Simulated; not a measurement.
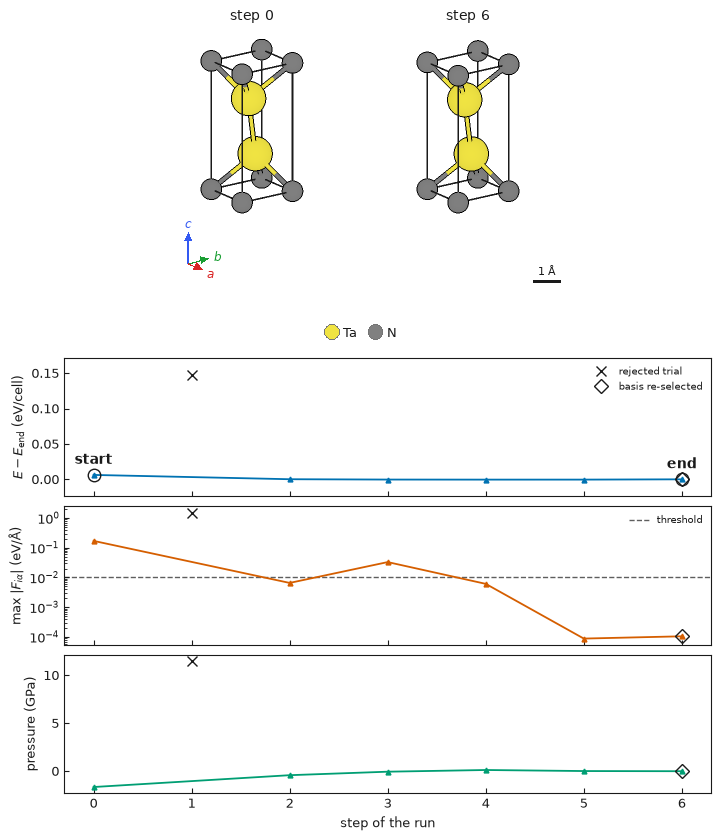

First and last geometry of a relaxation of solid Ta₂N (a generated structure, set up in P-3m1), with the history of the run. A ball-and-stick model of the cell of the calculation, seen slightly off an axis.

Case: C → N on all its sites, cell and atoms relaxed.

Level of theory: DFT PBEsol, scalar-relativistic, plane waves, PAW. (plane-wave cutoff 420 eV; k-point mesh 18 × 18 × 10; occupations gaussian; smearing width 0.1 eV; no spin polarisation; cell and atoms relaxed; force threshold 0.01 eV/Å; at most 60 steps)

> What do the curves and the structures tell?

It converged. Over 4 accepted moves (6 points after the start) the energy falls by 6.2 meV per cell of the calculation. Largest force component: 0.17 eV/Å at the start, 0.00011 eV/Å at the end. The pressure goes from −1.67 to −0.02 GPa. The line search rejected the trial step at point 1 of the run, counted from 0. At 1 point the geometry stayed and the basis and grid were re-selected for the new cell (energy shift of 0.4 meV per cell of the calculation at most each time). The largest moves relative to the cell, 0.004 Å, are those of Ta atoms. N stays in place. The volume changes by −0.6 %, with a = b 3.070 → 3.078 Å (+0.3 %), c 4.881 → 4.825 Å (−1.2 %). Near-neighbour distances that change, for instance: Ta–Ta 2.994 → 2.967 Å, Ta–Ta 3.039 → 3.026 Å, Ta–Ta 3.070 → 3.078 Å. The space group stays P-3m1 (No. 164).

| step | E − E(0), meV/atom | largest force component, eV/Å | pressure, GPa | volume, Å³/atom | note |
| --- | --- | --- | --- | --- | --- |
| 0 | 0.00 | 0.1703 | -1.67 | 13.280 |  |
| 1 | 47.24 | 1.5347 | 11.49 | 12.685 | rejected |
| 2 | -2.02 | 0.0066 | -0.43 | 13.211 |  |
| 3 | -2.18 | 0.0330 | -0.07 | 13.195 |  |
| 4 | -2.21 | 0.0061 | 0.11 | 13.192 |  |
| 5 | -2.21 | 0.0001 | 0.00 | 13.197 |  |
| 6 | -2.07 | 0.0001 | -0.02 | 13.197 | same geometry, new basis |

Timing: the PBEsol cell relaxation behind this (3 atoms in its input) took 88 s of wall time on one thread of Arm Neoverse V2, with a peak memory of 0.5 GiB. Launch command: `dft run input.yaml --threads 1 --pin off --max-ram 2560MiB --backend cpu --events-out ev --progress --plain --runs-dir out`. The host was shared, so the time is rough. The program was a development build.
